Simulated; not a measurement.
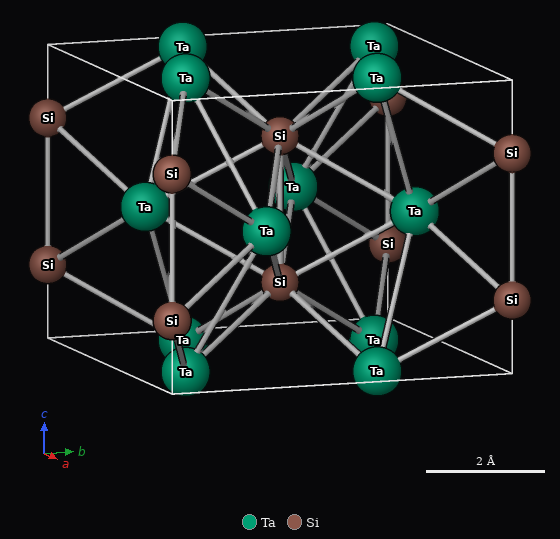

Phonons of crystalline Ta₂Si at 1.02 times its rest volume, at the zone centre. A ball-and-stick model of the conventional cell (2 times the calculation's cell), seen slightly off an axis. Lengths and directions refer to the drawn axes.

Level of theory: DFT PBEsol, scalar-relativistic, plane waves, PAW. Set-up: plane-wave cutoff 420 eV; k-point mesh 10 × 10 × 10; occupations fermi dirac; smearing width 0.15 eV; no spin polarisation.

The frequencies depend somewhat on the k-mesh and the smearing.

> List the optical modes.

The calculation's cell holds 6 atoms, so there are 15 optical modes, in 11 levels. The optical modes span 2A₂g + 2E_u + 2E_g + B₁u + B₂g + A₁g + B₁g + A₂u. No level is unstable.

```json
{"level": "1", "symmetry": "A₂g", "frequency (cm⁻¹)": "108", "activity": "silent"}
{"level": "2", "symmetry": "E_u", "frequency (cm⁻¹)": "111", "activity": "infrared-active"}
{"level": "3", "symmetry": "E_g", "frequency (cm⁻¹)": "115", "activity": "Raman-active"}
{"level": "4", "symmetry": "B₁u", "frequency (cm⁻¹)": "152", "activity": "silent"}
{"level": "5", "symmetry": "B₂g", "frequency (cm⁻¹)": "159", "activity": "Raman-active"}
{"level": "6", "symmetry": "A₁g", "frequency (cm⁻¹)": "160", "activity": "Raman-active"}
{"level": "7", "symmetry": "B₁g", "frequency (cm⁻¹)": "162", "activity": "Raman-active"}
{"level": "8", "symmetry": "A₂u", "frequency (cm⁻¹)": "301", "activity": "infrared-active"}
{"level": "9", "symmetry": "E_g", "frequency (cm⁻¹)": "391", "activity": "Raman-active"}
{"level": "10", "symmetry": "E_u", "frequency (cm⁻¹)": "407", "activity": "infrared-active"}
{"level": "11", "symmetry": "A₂g", "frequency (cm⁻¹)": "421", "activity": "silent"}
```

In this calculation the crystal has no gap, so free carriers would screen its infrared response.

The modes drawn as arrows (one member of each degenerate set), 6 of the levels:

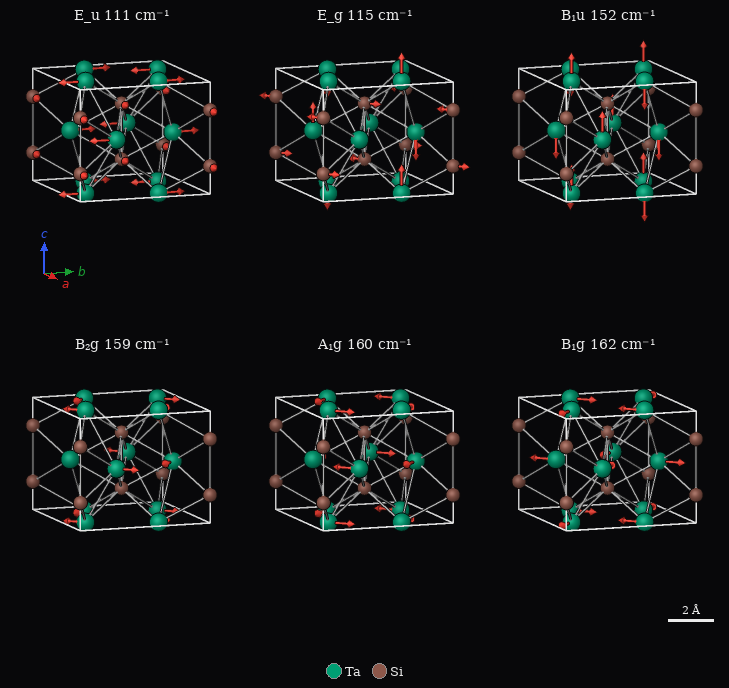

The PBEsol phonon run behind this took 12 min on 2 threads of AMD EPYC 7R43 (Zen 3), with a peak memory of 4.4 GiB. The command was `dft run input.yaml --threads 2 --pin off --max-ram 6144MiB --backend cpu --events-out ev --progress --plain --runs-dir out`. The host was shared, and the program was a development build.
